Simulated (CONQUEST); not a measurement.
# Energy of GeSi along an even scaling of the cell

System: GeSi (P6₃mc, 8 atoms in the cell).
Method: Kohn-Sham DFT of a periodic cell, PBEsol, PseudoDojo NC PBEsol, no spin polarisation (CONQUEST 1.3).

The 7 runs differ only in the geometry, by an even scaling of the cell at fixed fractional positions. The structure derives from a Materials Project entry.

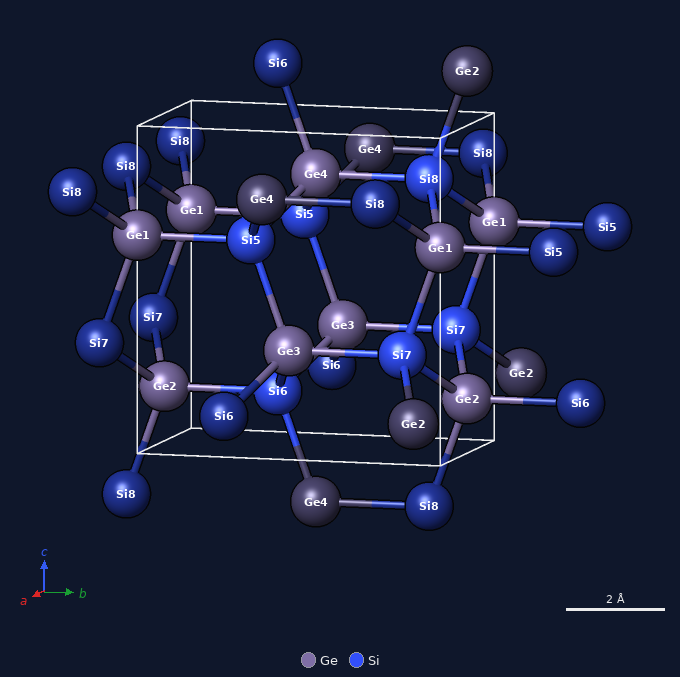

Figure 1. The structure of run 4 (ball-and-stick view of the cell of the calculation, seen slightly off an axis; neighbours outside the cell are drawn fainter; atoms are numbered from 1 in the order of the input). An atom can appear more than once, as a periodic image.

### Input of run 4
```
IO.Title SiGe
IO.Coordinates coords.dat
IO.FractionalAtomicCoords T
IO.Iprint 2
IO.Iprint_init 1
General.NumberOfSpecies 2
General.PseudopotentialType hamann
AtomMove.TypeOfRun static
AtomMove.FullStress T
Grid.PointsAlongX 40
Grid.PointsAlongY 64
Grid.PointsAlongZ 64
DM.SolutionMethod diagon
Diag.MPMesh T
Diag.GammaCentred T
Diag.MPMeshX 7
Diag.MPMeshY 4
Diag.MPMeshZ 4
Diag.kT 0.00183747
minE.SCTolerance 1e-6
SC.MaxIters 100
IO.AtomChargeOutput T
%block ChemicalSpeciesLabel
1 72.610 Ge
2 28.090 Si
%endblock
```

Command:
```bash
OMP_NUM_THREADS=1 Conquest
```

Lattice vectors (Å) and fractional positions of run 4:
```
   3.904451    0.000000    0.000000
   0.000000    6.450783    0.000000
   0.000000    0.000000    6.762708
Ge  0.000000  0.000392  0.666667
Ge  0.500000  0.000392  0.166667
Ge  0.000000  0.500392  0.333333
Ge  0.500000  0.500392  0.833333
Si  0.000000  0.374607  0.666667
Si  0.500000  0.374607  0.166667
Si  0.000000  0.874607  0.333333
Si  0.500000  0.874607  0.833333
```

Run 5 has the same physical settings and fractional positions; its lattice vectors (Å) are:
```
   3.930309    0.000000    0.000000
   0.000000    6.493505    0.000000
   0.000000    0.000000    6.807495
```

### Results, with one run withheld

| run | volume per atom (Å³) | free energy per atom, from the lowest run given (meV) | pressure (GPa) | gap on the mesh (eV) |
| --- | --- | --- | --- | --- |
| 1 | 20.014 | 25.19 | 6.24 | 0.26 |
| 2 | 20.440 | 11.40 | 4.10 | 0.30 |
| 3 | 20.866 | 3.17 | 2.12 | 0.33 |
| 4 | 21.291 | 0.00 | 0.30 | 0.37 |
| 5 | 21.717 | ? | ? | ? |
| 6 | 22.143 | 6.66 | −2.70 | 0.31 |
| 7 | 22.569 | 15.56 | −3.97 | 0.26 |

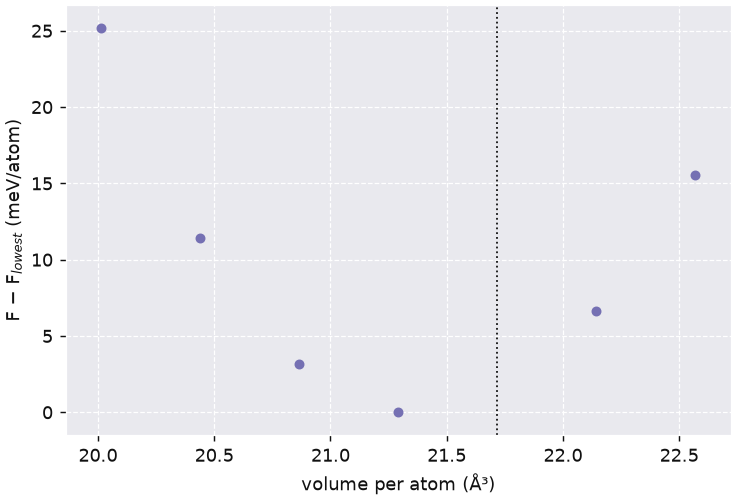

Figure 2. Free energy per atom of the runs given; the dotted line marks run 5.

Estimate the energy of run 5 from the others.

A cubic polynomial in V^(−2/3) (the Birch–Murnaghan form), fitted to the 6 runs given, misses them by at most 0.02 meV per atom. With x = V^(−2/3) − 0.13060 Å⁻², it reads F = 0.34985 + 1118.1 x + 7.4172e+05 x² + 1.7042e+06 x³ (meV per atom). At run 5 it gives 1.32 meV per atom, and the run itself gives 1.38. The slope of the fit gives a pressure −dF/dV of −1.28 GPa there, and the run prints −1.30 GPa. The fit has its minimum at 21.373 Å³ per atom, where V d²F/dV² gives 82.9 GPa. Cell shape and fractional positions are held, so this is the stiffness under even scaling; the relaxed bulk modulus wasn't computed. The gap on the mesh lies between 0.26 eV (run 1) and 0.37 eV (run 4); run 5 has 0.37 eV. These are gaps of this functional on this mesh, which can miss the band edges; they aren't the measured gap.

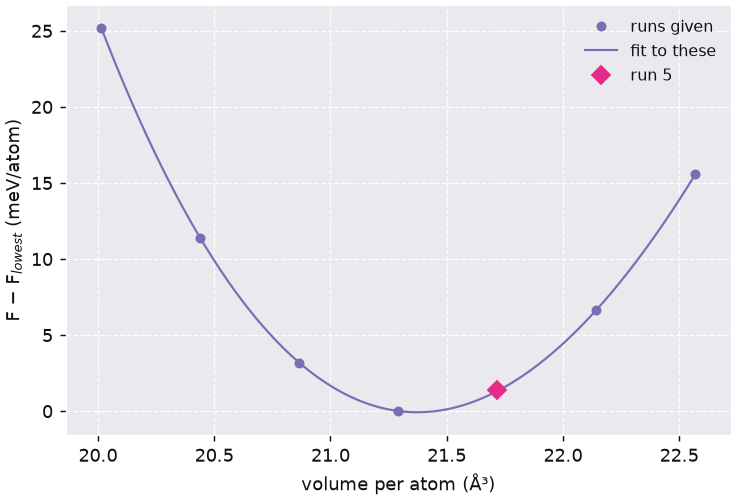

Figure 3. The fit and the withheld run.

### Some lines of the output (run 5)
```
[...]
          DFT Total Energy                 :      -373.649831791745953 Ha
          Free Energy (E-TS)               :      -373.657821154343935 Ha
          DFT Total Energy                 :      -373.654124687073931 Ha
          Free Energy (E-TS)               :      -373.654610494853557 Ha
          DFT Total Energy                 :      -373.654574653363738 Ha
          Free Energy (E-TS)               :      -373.654600183574132 Ha
          DFT Total Energy                 :      -373.654578772881507 Ha
          Free Energy (E-TS)               :      -373.654598327498150 Ha
          DFT Total Energy                 :      -373.654579282354575 Ha
          Free Energy (E-TS)               :      -373.654597988236617 Ha
          DFT Total Energy                 :      -373.654578970582293 Ha
      | Free Energy as E-TS      =      -373.654597988236617 Ha
      |* DFT total energy        =      -373.654578970582293 Ha
    force: Average pressure:     -1.29699234 GPa
```

Notes: With a small basis of atomic orbitals these values can differ much from converged plane-wave results.

Timing: 7 timed runs behind this (PBEsol equation of state) needed 67 to 80 s of wall time each (median 76 s), on one thread of Intel Xeon Platinum 8488C (Sapphire Rapids). The hosts were shared with other jobs.
